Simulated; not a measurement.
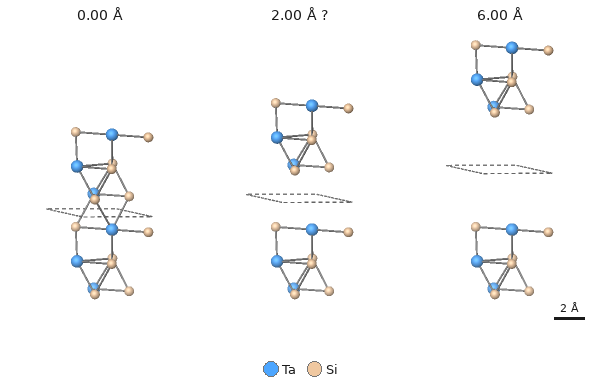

A scan of crystalline TaSi2 (P6_422): the crystal is pulled apart rigidly along the normal of the (0 0 1) plane of the conventional cell, at a cut between a plane of Si/Ta below and one of Si/Ta above, 2.18 Å apart. One cut stands in each cell, which starts 13.1 Å high; nothing is relaxed, and the dashed outline marks the cut. A ball-and-stick model of the layers on both sides of the cut, seen from the side, nearly along the cut plane.

Level of theory: DFT r2SCAN, scalar-relativistic, plane waves, PAW. Settings: plane-wave cutoff 500 eV; k-point mesh 9 × 9 × 3; occupations gaussian; smearing width 0.15 eV; no spin polarisation. Energies (free energies at the smearing named) are counted from the relaxed crystal.

| opening (Å) | ΔE per area (J/m²) |
| --- | --- |
| 0.00 | 0.00 |
| 0.50 | 1.34 |
| 1.00 | 3.17 |
| 2.00 | ? |
| 3.00 | 5.15 |
| 6.00 | 5.24 |

Fill in the missing row.

A straight line between the two neighbours gives 4.16 J/m². A cubic through the four nearest rows (0.50, 1.00, 3.00, 6.00) gives, with Lagrange weights, (−0.5818)(1.34) + (1.2000)(3.17) + (0.4000)(5.15) + (−0.0182)(5.24) = 4.99 J/m². The calculation gives 4.86 J/m², so the cubic is 0.13 J/m² too high and the straight line 0.70 J/m² too low, as the curve bends downwards here.

The whole profile:

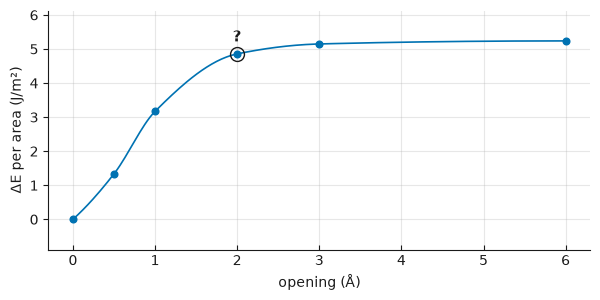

Cost: 6 of the runs behind this (r2SCAN single point; inputs of 18 atoms) took 66 s to 2.5 min of wall time each (median 2.1 min), on 2 threads of Arm Neoverse V2. Launch command: `dft run input.yaml --threads 2 --pin off --max-ram 5120MiB --backend cpu --events-out ev --progress --plain --runs-dir out`. The hosts were shared, and the program was a development build.
